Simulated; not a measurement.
A series of calculations on VO2

## 1. Relaxation

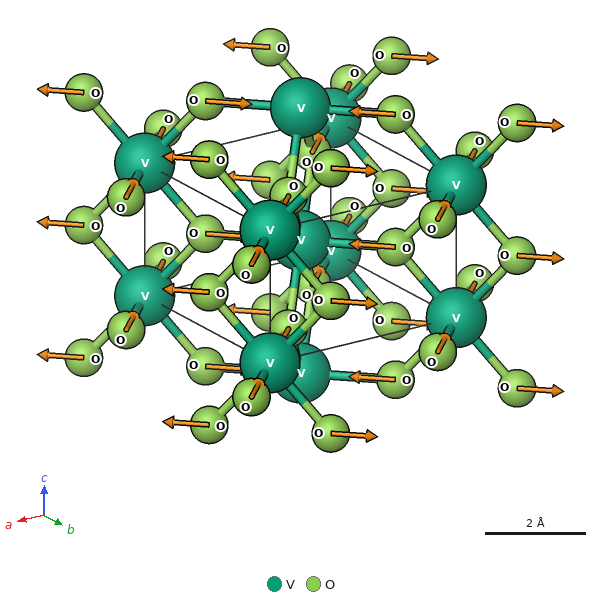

This is a relaxation of crystalline VO₂ (set up in P4_2/mnm). The starting structure is drawn; orange arrows show the displacements, 20 times their true length.

Style: ball-and-stick. Shown: the cell of the calculation, from a free direction.

Case: the database's cell, atoms relaxed.

Method: DFT PBE+U, scalar-relativistic, plane waves, PAW. Settings: plane-wave cutoff 420 eV; k-point mesh 6 × 6 × 10; occupations gaussian; smearing width 0.02 eV; U V 3.25 eV; collinear spin; atoms relaxed in a fixed cell; force threshold 0.01 eV/Å; at most 40 steps.

Question: What did the optimiser do to the structure, and how much energy did it gain?

Answer: The largest moves, 0.049 Å, are those of O atoms. V stays in place. The cell stays as it was. Near-neighbour distances that change, for instance: O–V 1.954 → 1.905 Å, O–V 1.902 → 1.935 Å. Among the angles between lasting bonds that change: O–V–O 97.9° → 95.7°, O–V–O 82.1° → 84.3°, V–O–V 97.9° → 95.7°. The space group stays P4_2/mnm (No. 136). Over 3 geometry steps the energy falls by 13.8 meV per atom. Largest force component: 0.62 eV/Å at the start, 0.0012 eV/Å at the end.

## 2. Relaxation

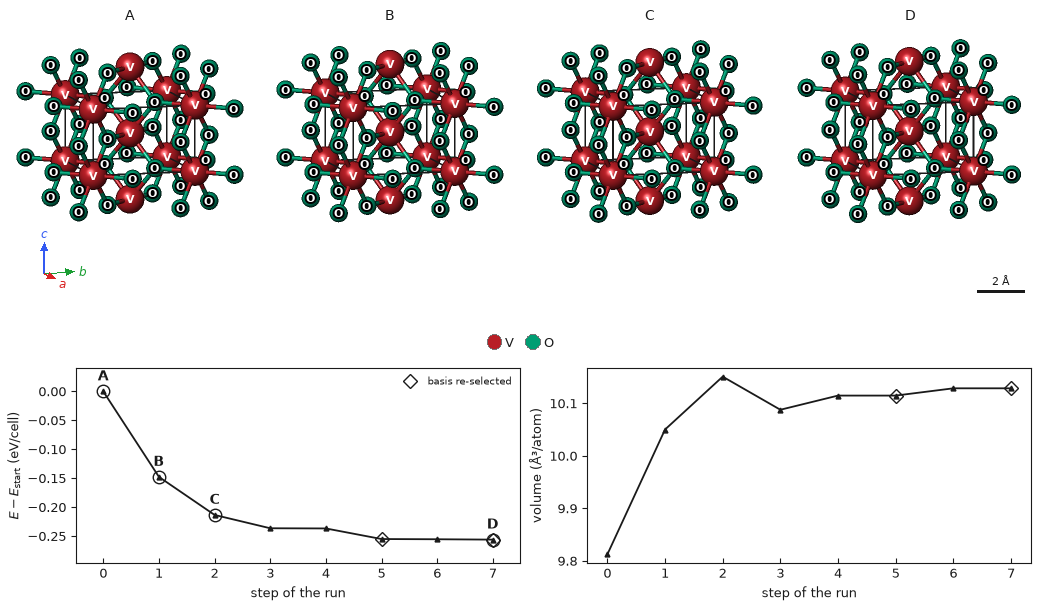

Frames of a relaxation of crystalline VO2 (set up in P4_2/mnm) (coarse preliminary run), marked on the history of the run. The picture is a ball-and-stick view of the cell of the calculation, seen slightly off an axis.

Computed with an electronic-structure code, DFT PBE+U, scalar-relativistic, plane waves, PAW.

Input file:
```yaml
crystal:
  lattice:
    - [4.53, 0.0, 0.0]
    - [0.0, 4.53, 0.0]
    - [0.0, 0.0, 2.869]
  atoms:
    - { symbol: V, position: [0.0, 0.0, 0.0], spin: 1.02 }
    - { symbol: V, position: [0.5, 0.5, 0.5], spin: 1.02 }
    - { symbol: O, position: [0.305, 0.305, 0.0] }
    - { symbol: O, position: [0.195, 0.805, 0.5] }
    - { symbol: O, position: [0.695, 0.695, 0.0] }
    - { symbol: O, position: [0.805, 0.195, 0.5] }
basis:
  ecutwfc: 420
kpoints:
  mp_grid: { grid: [4, 4, 8] }
hamiltonian:
  xc: pbe
  hubbard: { sites: [{ species: V, l: d, u_eff: 3.25 }] }
scf:
  occupations: { method: gaussian, width: 0.1 }
output:
  forces: true
  stress: true
  eigenvalues: true
  populations: true
magnetization:
  spin_polarized: true
relax:
  adjacent_minimum: "off"
  f_tol: 0.05
  max_steps: 80
  cell: { stress_tol: 0.5 }
```

Command:
```bash
dft run input.yaml --threads 2 --pin off --max-ram 5120MiB --backend cpu --events-out ev --progress --plain --runs-dir out
```

What happens along the run?

The largest moves relative to the cell, 0.038 Å, are those of O3, O4, O5 and O6. O4 goes along [1 −1 0]. V stays in place. Cell: a = b 4.530 → 4.482 Å (−1.1 %), c 2.869 → 3.025 Å (+5.4 %). Volume +3.2 %. Near-neighbour distances that change, for instance: V1–V1 2.869 → 3.025 Å, V1–O4 1.902 → 1.978 Å, V1–O3 1.954 → 1.895 Å. The space group stays P4_2/mnm (No. 136). After 5 accepted moves (7 points after the start) the energy has fallen by 0.256 eV per cell of the calculation. Largest force component: 0.62 eV/Å at the start, 0.0012 eV/Å at the end. The pressure goes from 11.84 to 0.03 GPa. At 2 points the geometry stayed and the basis and grid were re-selected for the new cell (energy shift of 18.3 meV per cell of the calculation at most each time). Cost: 23 s on 2 threads of Intel(R) Xeon(R) Platinum 8559C (Emerald Rapids) (shared host), peak memory 0.55 GiB. Energy changes below include the shifts from bases selected anew. From step 0 to 1: volume +2.4 %, energy −0.148 eV per cell of the calculation. From step 1 to 2: O atoms move most (0.02 Å), volume +1.0 %, energy −65.7 meV per cell of the calculation. From step 2 to 7: O atoms move most (0.02 Å), volume −0.2 %, energy −42.6 meV per cell of the calculation.

```json
{"step": "0", "E − E(0), meV/atom": "0.00", "largest force component, eV/Å": "0.6166", "pressure, GPa": "11.84", "volume, Å³/atom": "9.812", "note": ""}
{"step": "1", "E − E(0), meV/atom": "-24.60", "largest force component, eV/Å": "0.4802", "pressure, GPa": "3.88", "volume, Å³/atom": "10.050", "note": ""}
{"step": "2", "E − E(0), meV/atom": "-35.55", "largest force component, eV/Å": "0.2562", "pressure, GPa": "-0.18", "volume, Å³/atom": "10.151", "note": ""}
{"step": "3", "E − E(0), meV/atom": "-39.38", "largest force component, eV/Å": "0.0382", "pressure, GPa": "0.64", "volume, Å³/atom": "10.088", "note": ""}
{"step": "4", "E − E(0), meV/atom": "-39.44", "largest force component, eV/Å": "0.0009", "pressure, GPa": "-0.08", "volume, Å³/atom": "10.115", "note": ""}
{"step": "5", "E − E(0), meV/atom": "-42.49", "largest force component, eV/Å": "0.0015", "pressure, GPa": "0.42", "volume, Å³/atom": "10.115", "note": "same geometry, new basis"}
{"step": "6", "E − E(0), meV/atom": "-42.55", "largest force component, eV/Å": "0.0012", "pressure, GPa": "0.03", "volume, Å³/atom": "10.129", "note": ""}
{"step": "7", "E − E(0), meV/atom": "-42.65", "largest force component, eV/Å": "0.0012", "pressure, GPa": "0.03", "volume, Å³/atom": "10.129", "note": "same geometry, new basis"}
```

## 3. A change

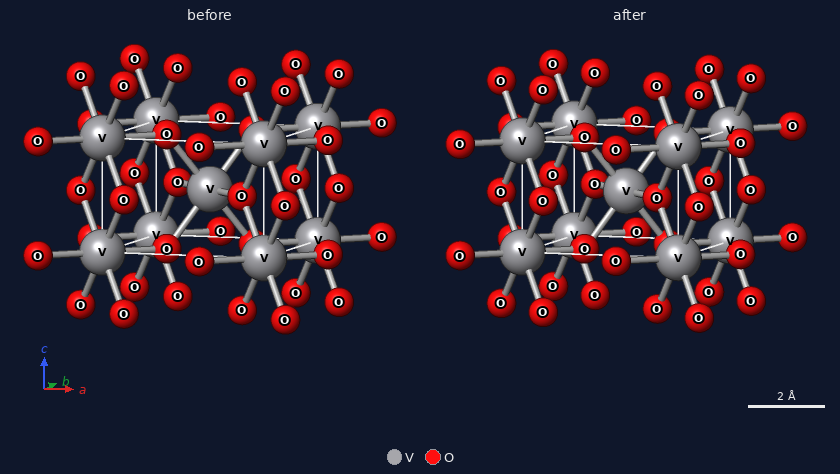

Left: solid VO2 (set up in P4_2/mnm). Right: the same structure after one change, at the same scale. A ball-and-stick model of the cell of the calculation, seen slightly off an axis.

Level of theory: DFT PBE+U, scalar-relativistic, plane waves, PAW. Settings: plane-wave cutoff 420 eV; k-point mesh 6 × 6 × 10; occupations gaussian; smearing width 0.02 eV; U V 3.25 eV; collinear spin.

Question: What distinguishes the right structure from the left one?

Answer: The volume is changed by −9.0 %. The cell's shape and the atoms are relaxed at that volume.

Question: What does the change do?

Answer: It costs 71.1 meV per atom. The pressure goes from 0.0 to 27.2 GPa. The absolute magnetisation per cell goes from 2.52 to 2.36 μB (net moment 2.00 and 2.00 μB). The volume changes by −9.0 %, with a = b 4.482 → 4.330 Å (−3.4 %), c 3.025 → 2.949 Å (−2.5 %). No atom moves by more than 0.005 Å relative to the cell. Among the bonded contacts that change: O–V 1.895 → 1.831 Å, O–V 1.978 → 1.921 Å. The space group stays P4_2/mnm (No. 136).
